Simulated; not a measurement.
# SiRu (P2_13): equation of state, part 2 of 2

Earlier steps stand in the parts before.

## (8) Single point, PBEsol, 13.83 Å³/atom (volume scaled by 1.06)

The input, input.yaml:

```yaml
crystal:
  lattice:
    - [4.800944225, 0.0, 0.0]
    - [0.0, 4.800944225, 0.0]
    - [0.0, 0.0, 4.800944225]
  atoms:
    - { symbol: Ru, position: [0.12940551, 0.12940551, 0.12940551] }
    - { symbol: Ru, position: [0.37059449, 0.87059449, 0.62940551] }
    - { symbol: Ru, position: [0.62940551, 0.37059449, 0.87059449] }
    - { symbol: Ru, position: [0.87059449, 0.62940551, 0.37059449] }
    - { symbol: Si, position: [0.83757773, 0.83757773, 0.83757773] }
    - { symbol: Si, position: [0.66242227, 0.16242227, 0.33757773] }
    - { symbol: Si, position: [0.33757773, 0.66242227, 0.16242227] }
    - { symbol: Si, position: [0.16242227, 0.33757773, 0.66242227] }
hamiltonian:
  xc: pbesol
  pseudopotentials: { kind: paw }
kpoints:
  mp_grid: { grid: [6, 6, 6] }
scf:
  occupations: { method: fermi_dirac, width: 0.05 }
output:
  forces: true
  stress: true
  eigenvalues: true
```

Potentials or basis: built-in PAW.

Started as:

```
$ dft run input.yaml --threads 4 --pin off --max-ram 11264MiB --backend cpu --events-out ev --progress --plain --runs-dir out
```

Output:

```text
Warning: RAYON_NUM_THREADS=4 ignored (pool sized by the plan → 4); use --threads N
Engine: dft, x86_64-unknown-linux-gnu
Pseudopotentials: kind: paw
Pseudopotential: Ru, paw, valence charge 16, recommended cutoff 420 eV (normal), Ru.paw
Pseudopotential: Si, paw, valence charge 4, recommended cutoff 420 eV (normal), Si.paw
Functional definition: PBEsol
  exchange = pbesol_x
  correlation = pbesol_c
Crystal: 8 atoms, lattice volume = 110.657 Å³
Basis set: ecut = 420 eV, 2109 PW (Γ), exchange–correlation on 72×72×72 points (8 copies of the dense FFT grid, shifted against one another)
Bands: 48, of which v1, the nominal top of the filled ones, is band 40 counted from 1 (39 counted from 0)
Symmetry: 12 space group operations
Space group: P213 (ITA 198), of the structure as read, at distance tolerance 4.8e-5 Å
k-points: 24 of 216 (time reversal used)
Non-local potential: Ru, projectors of the file, l = 0: 3, l = 1: 2, l = 2: 2, l = 3: 1
Non-local potential: Si, projectors of the file, l = 0: 2, l = 1: 2, l = 2: 2
PAW form: soft (Blöchl's): semilocal exchange-correlation on the pseudo side does not see the compensation charge
PAW frozen core: Ru, regenerated for the run's functional, and the local potential with it (the file was generated under x = pbe(κ = 0.804, μ = 0.2195149727645171), c = pbe(β = 0.06672455060314922))
PAW frozen core: Si, regenerated for the run's functional, and the local potential with it (the file was generated under x = pbe(κ = 0.804, μ = 0.2195149727645171), c = pbe(β = 0.06672455060314922))
PAW one-centre angular grid: Ru, 590 points (default); XC on 64 Gauss nodes
PAW one-centre angular grid: Si, 110 points (default); XC on 64 Gauss nodes
Initial density: superposition of atomic densities (neutral atoms: chi_scale 0, normalization atom), corrected by the library's trained network
Initial wavefunctions: pseudopotential atomic-orbital guess
Functional: x = pbesol(κ = 0.804, μ = 0.12345679012345678), c = pbesol(β = 0.046)
SCF iter   1: F=—  HF=-25757.277674 eV  |F-HF|=—  |Δ(HF+E_count)|=         —  Δρ=1.17e-2  dr2=9.96e-2  ethr=1.77e-3  ⟨swp⟩=6.2  Hψ=4310  notcnv=0  defer=3
preconditioner: auto → Resta (q_TF=auto, 2.585 Å⁻¹)  ε∞=15.8  [insulator: Δε(μ)=0.290 eV  Ē_g=6.352 eV  σ=0.050 eV  W_gap=0.89  n_scr=26 (ndim 8)  ℏωp=24.5 eV  f_vac=0.000  D(μ)=0.79/eV (n_scr^D=0)  ε∞_Penn≈15.8]
SCF iter   2: F=—  HF=-25757.259840 eV  |F-HF|=—  |Δ(HF+E_count)|=   1.78e-2  Δρ=5.20e-3  dr2=1.62e-2  ethr=1.25e-4  ⟨swp⟩=2.4  Hψ=1693  notcnv=0  defer=28
SCF iter   3: F=—  HF=-25757.256650 eV  |F-HF|=—  |Δ(HF+E_count)|=   3.19e-3  Δρ=8.49e-4  dr2=4.70e-4  ethr=2.02e-5  ⟨swp⟩=2.0  Hψ=1561  notcnv=0  defer=28
SCF iter   4: F=—  HF=-25757.256617 eV  |F-HF|=—  |Δ(HF+E_count)|=   3.29e-5  Δρ=1.16e-4  dr2=1.53e-5  ethr=5.88e-7  ⟨swp⟩=2.2  Hψ=1979  notcnv=0  defer=28
SCF iter   5: F=—  HF=-25757.256593 eV  |F-HF|=—  |Δ(HF+E_count)|=   2.42e-5  Δρ=2.64e-5  dr2=6.18e-7  ethr=1.91e-8  ⟨swp⟩=2.2  Hψ=2026  notcnv=0  defer=28
SCF iter   6: F=-25757.256592 eV  HF=-25757.256592 eV  |F-HF|=2.82e-8  |Δ(HF+E_count)|=   1.38e-7  Δρ=7.52e-6  dr2=5.40e-8  ethr=1.25e-10  ⟨swp⟩=8.3  Hψ=4939  notcnv=0
SCF 1 converged in 6 iterations: F = -25757.256592 eV  dr2 = 5.40e-8
SCF converged after 6 iterations
Free energy (F): -25757.256592 eV
Harris-Foulkes:  -25757.256592 eV  (|F-HF|=2.82e-8)
Internal energy: -25757.244353 eV  (E = F + TS)
E sigma→0 (E₀):  -25757.250472 eV
Entropy (-TS):   -0.012240 eV (-1.530 meV/atom)
Fermi energy:    16.837666 eV
--- Per-component energies (eV) ---
  E_band       = -451.494813
  E_kinetic    = 2229.321685
  E_local      = -7234.313507  (includes V_loc(G=0)·N_el)
  E_nonlocal   = 1479.671449
  E_hartree    = 2561.964835
  E_xc         = -981.684784
  E_vxc        = -1148.891805  (∫ρ·V_xc dr)
  E_paw        = -15594.414279  (= ΣΔE_a)
  E_vpaw       = -901.194329  (= ΣTr[D̂ρ^β])
  E_aug_tail   = -0.000782  (compensation charges beyond the density's cutoff)
  E_ewald      = -8218.928396
  E_core_change = 1.139427  (= ΣΔE_core)
  E_smearing   = -0.012240  (= −TS)
  E_closure    = 0.000000  (closes the sum)
  Σ components = -25757.256592   (vs F -25757.256592, Δ=0.00e0)
--- Forces (eV/Å), atoms counted from 1 ---
  atom   1  Ru    -0.18198622    -0.18198622    -0.18198622
  atom   2  Ru     0.18198622     0.18198622    -0.18198622
  atom   3  Ru    -0.18198622     0.18198622     0.18198622
  atom   4  Ru     0.18198622    -0.18198622     0.18198622
  atom   5  Si    -0.09394599    -0.09394599    -0.09394599
  atom   6  Si     0.09394599     0.09394599    -0.09394599
  atom   7  Si    -0.09394599     0.09394599     0.09394599
  atom   8  Si     0.09394599    -0.09394599     0.09394599
  max |Σ_I F_I| component: 2.91e-16 eV/Å
--- Stress (GPa, compression-positive) ---
      -15.236371       0.000000      -0.000000
        0.000000     -15.236371       0.000000
       -0.000000       0.000000     -15.236371
  P = ⅓ Tr σ = -15.2364 GPa (-152.364 kbar)
--- Band table (eV; the first three rows and the last of 24) ---
  k-point 0: bands = ["-55.7520", "-55.7136", "-55.7136", "-55.7136", "-25.9895", "-25.9895", "-25.9895", "-25.8459", "-25.8023", "-25.8023", "-25.8023", "-25.6740", "-25.6740", "-25.6234", "-25.6234", "-25.6234", "4.7401", "8.7334", "8.7334", "8.7334", "11.6846", "11.6846", "11.6846", "12.5058", "12.5608", "12.5608", "12.5608", "13.3170", "13.3170", "13.3170", "13.3340", "13.3340", "14.5459", "14.5459", "14.5459", "16.3143", "16.3143", "16.3143", "16.4986", "16.4986", "17.6937", "17.6937", "17.6937", "19.6938", "19.6938", "19.6938", "20.9887", "20.9887"]
  k-point 1: bands = ["-55.7501", "-55.7198", "-55.7130", "-55.7099", "-26.0063", "-25.9930", "-25.9640", "-25.8533", "-25.8273", "-25.8101", "-25.7678", "-25.6724", "-25.6655", "-25.6301", "-25.6300", "-25.6204", "4.9283", "8.0871", "8.7761", "9.1967", "11.0256", "11.8330", "12.1362", "12.1894", "12.2265", "12.6542", "13.1527", "13.2264", "13.2788", "13.3737", "13.4586", "13.4640", "14.2883", "14.6216", "14.8267", "15.9096", "15.9826", "16.3936", "16.4919", "16.7297", "17.3248", "17.5725", "18.1946", "19.3797", "19.6201", "19.8564", "20.5305", "21.0088"]
  k-point 2: bands = ["-55.7446", "-55.7279", "-55.7114", "-55.7088", "-26.0128", "-26.0014", "-25.9335", "-25.8738", "-25.8389", "-25.8252", "-25.7292", "-25.6723", "-25.6481", "-25.6445", "-25.6386", "-25.6230", "5.4696", "7.2304", "8.9127", "9.3575", "10.7307", "11.5966", "12.1190", "12.2293", "12.4635", "12.6905", "13.1478", "13.2990", "13.3921", "13.4317", "13.7381", "13.8352", "14.3274", "14.5498", "14.8163", "15.2236", "15.8482", "16.1665", "16.5265", "16.6912", "17.1041", "17.2800", "18.6760", "19.1930", "19.3498", "19.8212", "20.4151", "21.1640"]
  k-point 23: bands = ["-55.7232", "-55.7232", "-55.7232", "-55.7232", "-25.9697", "-25.9697", "-25.9697", "-25.9697", "-25.7724", "-25.7724", "-25.7724", "-25.7724", "-25.6193", "-25.6193", "-25.6193", "-25.6193", "8.0598", "8.0598", "8.0598", "8.0598", "10.8581", "10.8581", "10.8581", "10.8581", "13.0001", "13.0001", "13.0001", "13.0001", "13.1176", "13.1176", "13.1176", "13.1176", "15.4180", "15.4180", "15.4180", "15.4180", "15.7918", "15.7918", "15.7918", "15.7918", "17.4072", "17.4072", "17.4072", "17.4072", "20.7972", "20.7972", "20.7972", "20.7972"]
```

Wall time 1.5 s (4 threads of Intel Xeon 6975P-C (Granite Rapids), shared host); peak memory 0.46 GiB.

What came out:

| Property | Result |
| --- | --- |
| Free energy | -25757.2566 eV |
| Pressure | -15.2 GPa |
| Largest force | 0.315 eV/Å |
| Band gap on the k mesh | 0.25 eV, indirect (least direct gap 0.31 eV) |

Caveat: the PAW data sets come from PBE, with cores solved anew for the run's functional, which leaves a small shift of forces and pressure.

## (9) Equation of state, PBEsol

Potentials or basis: built-in PAW.

This step only gathers the single runs of the series.

Results:

```yaml
Equilibrium_volume: 12.93 Å³/atom
Bulk_modulus_at_fixed_shape_and_positions: 263 GPa
Pressure_derivative_of_the_bulk_modulus: 4.6
```

Energy against volume, from the lowest point:
| volume (Å³/atom) | energy (meV/atom) |
| --- | --- |
| 12.266 | 29.48 |
| 12.527 | 9.75 |
| 12.788 | 0.28 |
| 13.049 | 0.00 |
| 13.310 | 7.93 |
| 13.571 | 23.18 |
| 13.832 | 44.97 |

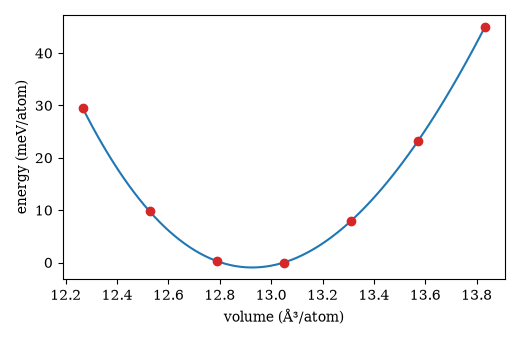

E(V) and its fit.

Caveat: the cell was scaled at fixed shape and fractional positions, which overstates the stiffness of a crystal with free parameters, most of all of layers and chains.
